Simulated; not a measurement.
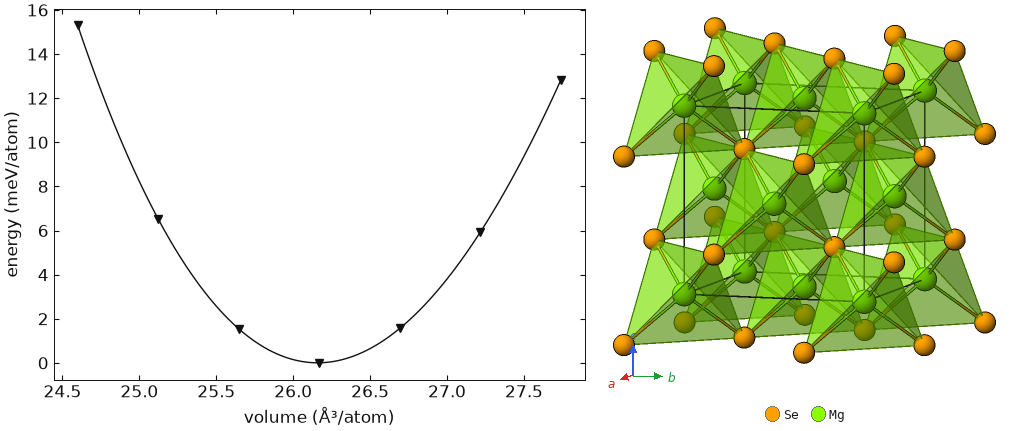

The picture above shows the energy against volume for MgSe, space group F-43m (No. 216). The conventional cell is drawn beside the plot.

Structure:
```cif
data_structure
_symmetry_space_group_name_H-M 'P 1'
_symmetry_Int_Tables_number 1
_cell_length_a 4.1987
_cell_length_b 4.1987
_cell_length_c 4.1987
_cell_angle_alpha 60.000
_cell_angle_beta 60.000
_cell_angle_gamma 60.000
_cell_volume 52.34
loop_
_atom_site_label
_atom_site_type_symbol
_atom_site_fract_x
_atom_site_fract_y
_atom_site_fract_z
_atom_site_occupancy
Se1 Se 0.75000 0.75000 0.75000 1
Mg1 Mg 0.00000 0.00000 0.00000 1
```

How it was computed, with an electronic-structure code: plane-wave DFT, no spin polarisation; energies at scaled volumes of the given cell, shape and fractions fixed, counted from the fit's minimum, third-order Birch-Murnaghan fit. Level: PBEsol.

- k mesh: 8×8×8
- occupations: Fermi–Dirac
- smearing width: 0.05 eV
- potentials: built-in PAW
- wave cutoff: 420 eV
- density cutoff: 1680 eV

This calculation gives: equilibrium volume 26.16 Å³/atom and bulk modulus 47.5 GPa.

Now the level changes from PBEsol to r2SCAN. The second calculation uses wave cutoff 500.0 eV. How do these quantities change?

The equilibrium volume rises from 26.16 to 26.29 Å³/atom (+0.5 %) and the bulk modulus rises from 47.5 to 49.6 GPa (+4.4 %).

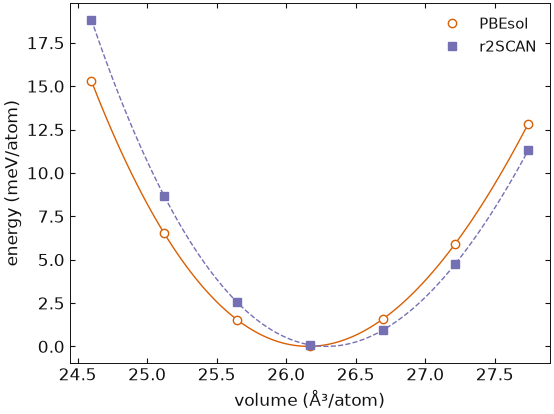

The two results together.

V0 and the bulk modulus come from third-order Birch–Murnaghan fits.

Wall-clock times with 2 atoms in the input: PBEsol single point (7 runs), 1.2 to 1.6 s each; r2SCAN single point (7 runs), 2.9 to 5.2 s each; PBEsol equation of state, 9.7 s; r2SCAN equation of state, 28 s. They ran on 2 threads of Intel Xeon at 2.7 GHz. The times give a sense of scale, and aren't a controlled comparison. The hosts were shared, so the times are rough. The program was a development build.
